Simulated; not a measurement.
**Geometry relaxation of AlN (part 3 of 3)**

The same run, continued: AlN (slab, 32 atoms in the cell); DFT PBE, scalar-relativistic, plane waves, PAW, no spin polarisation; cutoff 420 eV, 3×3×1 k-mesh, Gaussian smearing of 0.05 eV. The structure derives from an entry of the Crystallography Open Database. The input holds or restrains some coordinates. It belongs to a series of runs on one base structure; here: clean slab, lower planes held.

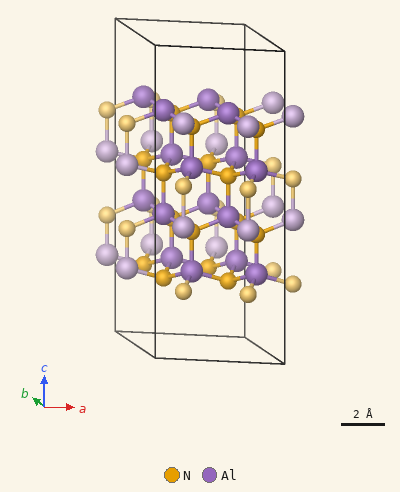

Fig. 1: The geometry at step 3 of the log (ball-and-stick view of the cell of the calculation, with the vacuum cut short, seen slightly off an axis; neighbours outside the cell are drawn fainter).

Output, continued
```
--- Relaxed structure (5 steps of the walk, 5 accepted, 0 SCFs on fresh bases) ---
  F+E_penalty+E_count = -14772.61922776 eV   max|allowed force component| = 3.852e-3 eV/Å
  atoms:
    - { symbol: N, position: [0.16666666666666669, 0.3333333333333334, 0.33165589410000007] }
    - { symbol: N, position: [0.16666666666666663, 0.8333333333333334, 0.33165589410000007] }
    - { symbol: N, position: [0.6666666666666666, 0.3333333333333334, 0.33165589410000007] }
    - { symbol: N, position: [0.6666666666666666, 0.8333333333333334, 0.33165589410000007] }
    - { symbol: Al, position: [0.3333333333333334, 0.16666666666666666, 0.3562986317] }
    - { symbol: Al, position: [0.33333333333333337, 0.6666666666666666, 0.3562986317] }
    - { symbol: Al, position: [0.8333333333333334, 0.16666666666666666, 0.3562986317] }
    - { symbol: Al, position: [0.8333333333333333, 0.6666666666666666, 0.3562986317] }
    - { symbol: N, position: [0.3333333333333334, 0.16666666666666666, 0.43567105210000007] }
    - { symbol: N, position: [0.33333333333333337, 0.6666666666666666, 0.43567105210000007] }
    - { symbol: N, position: [0.8333333333333334, 0.16666666666666666, 0.43567105210000007] }
    - { symbol: N, position: [0.8333333333333333, 0.6666666666666666, 0.43567105210000007] }
    - { symbol: Al, position: [0.16666666666666669, 0.3333333333333334, 0.46031378980000004] }
    - { symbol: Al, position: [0.16666666666666663, 0.8333333333333334, 0.46031378980000004] }
    - { symbol: Al, position: [0.6666666666666666, 0.3333333333333334, 0.46031378980000004] }
    - { symbol: Al, position: [0.6666666666666666, 0.8333333333333334, 0.46031378980000004] }
    - { symbol: N, position: [0.16666666666666669, 0.3333333333333334, 0.5421051147906776] }
    - { symbol: N, position: [0.16666666666666663, 0.8333333333333334, 0.5421051147906776] }
    - { symbol: N, position: [0.6666666666666666, 0.3333333333333334, 0.5421051147906776] }
    - { symbol: N, position: [0.6666666666666666, 0.8333333333333334, 0.5421051147906776] }
    - { symbol: Al, position: [0.3333333333333334, 0.16666666666666666, 0.5624503775572577] }
    - { symbol: Al, position: [0.33333333333333337, 0.6666666666666666, 0.5624503775572577] }
    - { symbol: Al, position: [0.8333333333333334, 0.16666666666666666, 0.5624503775572577] }
    - { symbol: Al, position: [0.8333333333333333, 0.6666666666666666, 0.5624503775572577] }
    - { symbol: N, position: [0.3333333333333334, 0.16666666666666666, 0.6452123813934367] }
    - { symbol: N, position: [0.33333333333333337, 0.6666666666666666, 0.6452123813934367] }
    - { symbol: N, position: [0.8333333333333334, 0.16666666666666666, 0.6452123813934367] }
    - { symbol: N, position: [0.8333333333333333, 0.6666666666666666, 0.6452123813934367] }
    - { symbol: Al, position: [0.16666666666666669, 0.3333333333333334, 0.6664871455366976] }
    - { symbol: Al, position: [0.16666666666666663, 0.8333333333333334, 0.6664871455366976] }
    - { symbol: Al, position: [0.6666666666666666, 0.3333333333333334, 0.6664871455366976] }
    - { symbol: Al, position: [0.6666666666666666, 0.8333333333333334, 0.6664871455366976] }
```

Trajectory as extended XYZ (Å, eV, eV/Å), 5 frames, from step=1 to step=5
```
32
Lattice="6.2605 0.0000 0.0000 -3.1302 5.4217 0.0000 0.0000 0.0000 24.1214" Properties=species:S:1:pos:R:3:forces:R:3 step=1 energy=-14772.31034
N     0.0000    1.8072    8.0000    0.0000   0.0000   1.9153
N    -1.5651    4.5181    8.0000    0.0000   0.0000   1.9153
N     3.1302    1.8072    8.0000    0.0000   0.0000   1.9153
N     1.5651    4.5181    8.0000    0.0000   0.0000   1.9153
Al    1.5651    0.9036    8.5944    0.0000   0.0000  -2.3303
Al    0.0000    3.6145    8.5944    0.0000   0.0000  -2.3303
Al    4.6954    0.9036    8.5944    0.0000   0.0000  -2.3303
Al    3.1302    3.6145    8.5944    0.0000   0.0000  -2.3303
N     1.5651    0.9036   10.5090    0.0000   0.0000   1.2660
N     0.0000    3.6145   10.5090    0.0000   0.0000   1.2660
N     4.6954    0.9036   10.5090    0.0000   0.0000   1.2660
N     3.1302    3.6145   10.5090    0.0000   0.0000   1.2660
Al    0.0000    1.8072   11.1034    0.0000   0.0000  -1.2020
Al   -1.5651    4.5181   11.1034    0.0000   0.0000  -1.2020
Al    3.1302    1.8072   11.1034    0.0000   0.0000  -1.2020
Al    1.5651    4.5181   11.1034    0.0000   0.0000  -1.2020
N     0.0000    1.8072   13.0180    0.0000   0.0000   1.0980
N    -1.5651    4.5181   13.0180    0.0000   0.0000   1.0980
N     3.1302    1.8072   13.0180    0.0000   0.0000   1.0980
N     1.5651    4.5181   13.0180    0.0000   0.0000   1.0980
Al    1.5651    0.9036   13.6124    0.0000   0.0000  -1.2668
Al    0.0000    3.6145   13.6124    0.0000   0.0000  -1.2668
Al    4.6954    0.9036   13.6124    0.0000   0.0000  -1.2668
Al    3.1302    3.6145   13.6124    0.0000   0.0000  -1.2668
N     1.5651    0.9036   15.5270    0.0000   0.0000   0.8117
N     0.0000    3.6145   15.5270    0.0000   0.0000   0.8117
N     4.6954    0.9036   15.5270    0.0000   0.0000   0.8117
N     3.1302    3.6145   15.5270    0.0000   0.0000   0.8117
Al    0.0000    1.8072   16.1214    0.0000   0.0000  -0.2915
Al   -1.5651    4.5181   16.1214    0.0000   0.0000  -0.2915
Al    3.1302    1.8072   16.1214    0.0000   0.0000  -0.2915
Al    1.5651    4.5181   16.1214    0.0000   0.0000  -0.2915
32
Lattice="6.2605 0.0000 0.0000 -3.1302 5.4217 0.0000 0.0000 0.0000 24.1214" Properties=species:S:1:pos:R:3:forces:R:3 step=2 energy=-14772.47339
N     0.0000    1.8072    8.0000    0.0000   0.0000   1.9665
N    -1.5651    4.5181    8.0000    0.0000   0.0000   1.9665
N     3.1302    1.8072    8.0000    0.0000   0.0000   1.9665
N     1.5651    4.5181    8.0000    0.0000   0.0000   1.9665
Al    1.5651    0.9036    8.5944    0.0000   0.0000  -2.4478
Al    0.0000    3.6145    8.5944    0.0000   0.0000  -2.4478
Al    4.6954    0.9036    8.5944    0.0000   0.0000  -2.4478
Al    3.1302    3.6145    8.5944    0.0000   0.0000  -2.4478
N     1.5651    0.9036   10.5090    0.0000   0.0000   1.4686
N     0.0000    3.6145   10.5090    0.0000   0.0000   1.4686
N     4.6954    0.9036   10.5090    0.0000   0.0000   1.4686
N     3.1302    3.6145   10.5090    0.0000   0.0000   1.4686
Al    0.0000    1.8072   11.1034    0.0000   0.0000  -1.2786
Al   -1.5651    4.5181   11.1034    0.0000   0.0000  -1.2786
Al    3.1302    1.8072   11.1034    0.0000   0.0000  -1.2786
Al    1.5651    4.5181   11.1034    0.0000   0.0000  -1.2786
N     0.0000    1.8072   13.0310    0.0000   0.0000   0.6517
N    -1.5651    4.5181   13.0310    0.0000   0.0000   0.6517
N     3.1302    1.8072   13.0310    0.0000   0.0000   0.6517
N     1.5651    4.5181   13.0310    0.0000   0.0000   0.6517
Al    1.5651    0.9036   13.5835    0.0000   0.0000  -0.7599
Al    0.0000    3.6145   13.5835    0.0000   0.0000  -0.7599
Al    4.6954    0.9036   13.5835    0.0000   0.0000  -0.7599
Al    3.1302    3.6145   13.5835    0.0000   0.0000  -0.7599
N     1.5651    0.9036   15.5166    0.0000   0.0000   0.6521
N     0.0000    3.6145   15.5166    0.0000   0.0000   0.6521
N     4.6954    0.9036   15.5166    0.0000   0.0000   0.6521
N     3.1302    3.6145   15.5166    0.0000   0.0000   0.6521
Al    0.0000    1.8072   16.0928    0.0000   0.0000  -0.2525
Al   -1.5651    4.5181   16.0928    0.0000   0.0000  -0.2525
Al    3.1302    1.8072   16.0928    0.0000   0.0000  -0.2525
Al    1.5651    4.5181   16.0928    0.0000   0.0000  -0.2525
32
Lattice="6.2605 0.0000 0.0000 -3.1302 5.4217 0.0000 0.0000 0.0000 24.1214" Properties=species:S:1:pos:R:3:forces:R:3 step=3 energy=-14772.61321
N     0.0000    1.8072    8.0000    0.0000   0.0000   2.0790
N    -1.5651    4.5181    8.0000    0.0000   0.0000   2.0790
N     3.1302    1.8072    8.0000    0.0000   0.0000   2.0790
N     1.5651    4.5181    8.0000    0.0000   0.0000   2.0790
Al    1.5651    0.9036    8.5944    0.0000   0.0000  -2.6923
Al    0.0000    3.6145    8.5944    0.0000   0.0000  -2.6923
Al    4.6954    0.9036    8.5944    0.0000   0.0000  -2.6923
Al    3.1302    3.6145    8.5944    0.0000   0.0000  -2.6923
N     1.5651    0.9036   10.5090    0.0000   0.0000   1.9035
N     0.0000    3.6145   10.5090    0.0000   0.0000   1.9035
N     4.6954    0.9036   10.5090    0.0000   0.0000   1.9035
N     3.1302    3.6145   10.5090    0.0000   0.0000   1.9035
Al    0.0000    1.8072   11.1034    0.0000   0.0000  -1.2172
Al   -1.5651    4.5181   11.1034    0.0000   0.0000  -1.2172
Al    3.1302    1.8072   11.1034    0.0000   0.0000  -1.2172
Al    1.5651    4.5181   11.1034    0.0000   0.0000  -1.2172
N     0.0000    1.8072   13.0812    0.0000   0.0000   0.0799
N    -1.5651    4.5181   13.0812    0.0000   0.0000   0.0799
N     3.1302    1.8072   13.0812    0.0000   0.0000   0.0799
N     1.5651    4.5181   13.0812    0.0000   0.0000   0.0799
Al    1.5651    0.9036   13.5873    0.0000   0.0000  -0.0948
Al    0.0000    3.6145   13.5873    0.0000   0.0000  -0.0948
Al    4.6954    0.9036   13.5873    0.0000   0.0000  -0.0948
Al    3.1302    3.6145   13.5873    0.0000   0.0000  -0.0948
N     1.5651    0.9036   15.5880    0.0000   0.0000  -0.0329
N     0.0000    3.6145   15.5880    0.0000   0.0000  -0.0329
N     4.6954    0.9036   15.5880    0.0000   0.0000  -0.0329
N     3.1302    3.6145   15.5880    0.0000   0.0000  -0.0329
Al    0.0000    1.8072   16.1068    0.0000   0.0000  -0.0262
Al   -1.5651    4.5181   16.1068    0.0000   0.0000  -0.0262
Al    3.1302    1.8072   16.1068    0.0000   0.0000  -0.0262
Al    1.5651    4.5181   16.1068    0.0000   0.0000  -0.0262
32
Lattice="6.2605 0.0000 0.0000 -3.1302 5.4217 0.0000 0.0000 0.0000 24.1214" Properties=species:S:1:pos:R:3:forces:R:3 step=4 energy=-14772.61830
N     0.0000    1.8072    8.0000    0.0000   0.0000   2.0989
N    -1.5651    4.5181    8.0000    0.0000   0.0000   2.0989
N     3.1302    1.8072    8.0000    0.0000   0.0000   2.0989
N     1.5651    4.5181    8.0000    0.0000   0.0000   2.0989
Al    1.5651    0.9036    8.5944    0.0000   0.0000  -2.7351
Al    0.0000    3.6145    8.5944    0.0000   0.0000  -2.7351
Al    4.6954    0.9036    8.5944    0.0000   0.0000  -2.7351
Al    3.1302    3.6145    8.5944    0.0000   0.0000  -2.7351
N     1.5651    0.9036   10.5090    0.0000   0.0000   1.9703
N     0.0000    3.6145   10.5090    0.0000   0.0000   1.9703
N     4.6954    0.9036   10.5090    0.0000   0.0000   1.9703
N     3.1302    3.6145   10.5090    0.0000   0.0000   1.9703
Al    0.0000    1.8072   11.1034    0.0000   0.0000  -1.3633
Al   -1.5651    4.5181   11.1034    0.0000   0.0000  -1.3633
Al    3.1302    1.8072   11.1034    0.0000   0.0000  -1.3633
Al    1.5651    4.5181   11.1034    0.0000   0.0000  -1.3633
N     0.0000    1.8072   13.0742    0.0000   0.0000  -0.0133
N    -1.5651    4.5181   13.0742    0.0000   0.0000  -0.0133
N     3.1302    1.8072   13.0742    0.0000   0.0000  -0.0133
N     1.5651    4.5181   13.0742    0.0000   0.0000  -0.0133
Al    1.5651    0.9036   13.5607    0.0000   0.0000   0.0092
Al    0.0000    3.6145   13.5607    0.0000   0.0000   0.0092
Al    4.6954    0.9036   13.5607    0.0000   0.0000   0.0092
Al    3.1302    3.6145   13.5607    0.0000   0.0000   0.0092
N     1.5651    0.9036   15.5551    0.0000   0.0000   0.0027
N     0.0000    3.6145   15.5551    0.0000   0.0000   0.0027
N     4.6954    0.9036   15.5551    0.0000   0.0000   0.0027
N     3.1302    3.6145   15.5551    0.0000   0.0000   0.0027
Al    0.0000    1.8072   16.0641    0.0000   0.0000   0.0307
Al   -1.5651    4.5181   16.0641    0.0000   0.0000   0.0307
Al    3.1302    1.8072   16.0641    0.0000   0.0000   0.0307
Al    1.5651    4.5181   16.0641    0.0000   0.0000   0.0307
32
Lattice="6.2605 0.0000 0.0000 -3.1302 5.4217 0.0000 0.0000 0.0000 24.1214" Properties=species:S:1:pos:R:3:forces:R:3 step=5 energy=-14772.61923
N     0.0000    1.8072    8.0000    0.0000   0.0000   2.0932
N    -1.5651    4.5181    8.0000    0.0000   0.0000   2.0932
N     3.1302    1.8072    8.0000    0.0000   0.0000   2.0932
N     1.5651    4.5181    8.0000    0.0000   0.0000   2.0932
Al    1.5651    0.9036    8.5944    0.0000   0.0000  -2.7229
Al    0.0000    3.6145    8.5944    0.0000   0.0000  -2.7229
Al    4.6954    0.9036    8.5944    0.0000   0.0000  -2.7229
Al    3.1302    3.6145    8.5944    0.0000   0.0000  -2.7229
N     1.5651    0.9036   10.5090    0.0000   0.0000   1.9509
N     0.0000    3.6145   10.5090    0.0000   0.0000   1.9509
N     4.6954    0.9036   10.5090    0.0000   0.0000   1.9509
N     3.1302    3.6145   10.5090    0.0000   0.0000   1.9509
Al    0.0000    1.8072   11.1034    0.0000   0.0000  -1.3208
Al   -1.5651    4.5181   11.1034    0.0000   0.0000  -1.3208
Al    3.1302    1.8072   11.1034    0.0000   0.0000  -1.3208
Al    1.5651    4.5181   11.1034    0.0000   0.0000  -1.3208
N     0.0000    1.8072   13.0763    0.0000   0.0000  -0.0036
N    -1.5651    4.5181   13.0763    0.0000   0.0000  -0.0036
N     3.1302    1.8072   13.0763    0.0000   0.0000  -0.0036
N     1.5651    4.5181   13.0763    0.0000   0.0000  -0.0036
Al    1.5651    0.9036   13.5671    0.0000   0.0000  -0.0016
Al    0.0000    3.6145   13.5671    0.0000   0.0000  -0.0016
Al    4.6954    0.9036   13.5671    0.0000   0.0000  -0.0016
Al    3.1302    3.6145   13.5671    0.0000   0.0000  -0.0016
N     1.5651    0.9036   15.5634    0.0000   0.0000   0.0039
N     0.0000    3.6145   15.5634    0.0000   0.0000   0.0039
N     4.6954    0.9036   15.5634    0.0000   0.0000   0.0039
N     3.1302    3.6145   15.5634    0.0000   0.0000   0.0039
Al    0.0000    1.8072   16.0766    0.0000   0.0000   0.0011
Al   -1.5651    4.5181   16.0766    0.0000   0.0000   0.0011
Al    3.1302    1.8072   16.0766    0.0000   0.0000   0.0011
Al    1.5651    4.5181   16.0766    0.0000   0.0000   0.0011
```

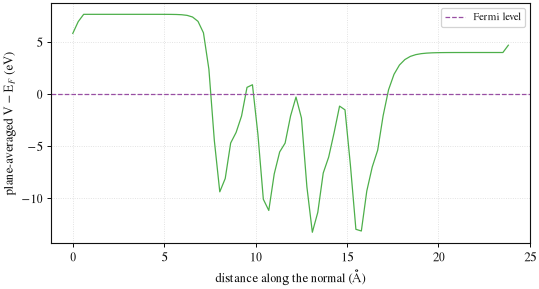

Fig. 2: Plane average of the electrostatic potential energy of an electron across the cell, from the Fermi level. The vacuum level lies 3.99 eV above the Fermi level on the upper side and 7.66 eV on the lower.

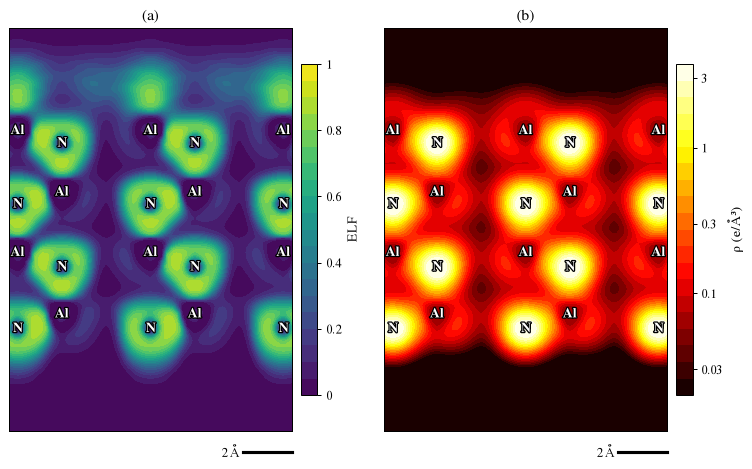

Fig. 3: (a) electron localisation function; (b) valence electron density on the (110) plane of the calculation cell, a cut from vacuum to vacuum. Atoms in the plane: N and Al. Al–N (1.90 Å): ρ is about 0.67 e/Å³ halfway; the ELF is about 0.85 at the midpoint. Al–N (1.97 Å): the density is about 0.58 e/Å³ at the midpoint; the ELF is about 0.85 at the midpoint. The density dies away to nearly zero in the vacuum. The fields are those of the smooth PAW valence density.

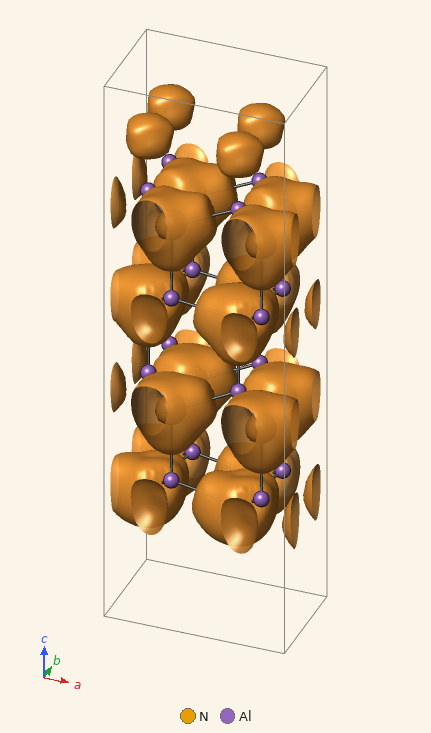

Fig. 4: Isosurface of the ELF at 0.65 (orange), seen slightly off an axis. Only the valence region is drawn (cores and ρ < 0.01 e/Å³ removed). Sticks mark near contacts. Profiles from the grid: Al–N (1.87 Å): the ELF is about 0.85 at the midpoint.

Results in brief

| quantity | value |
| --- | --- |
| outcome | converged under the restraints of the input |
| electrons treated | 128 |
| free energy | −14772.6192 eV |
| work function, top face | 3.99 eV |
| work function, bottom face | 7.66 eV |
| Fermi energy | 0.334 eV |
| gap on the k-point mesh | none (metallic) |
| final volume | 818.74 Å³ |
| work function (upper face) | 3.99 eV |
| largest force (length of the vector) at the end, held atoms and coordinates included | 2.723 eV/Å |
| hardware | 4 threads of Intel Xeon @ 2.50GHz (Skylake/Cascade Lake), 32 GiB of memory available, shared host |
| wall time | 51 s (CPU time 3.3 min) |
| peak memory | 1.4 GiB |

Notes

Notes on the run: the exchange-correlation potential is rough where the density is thin.
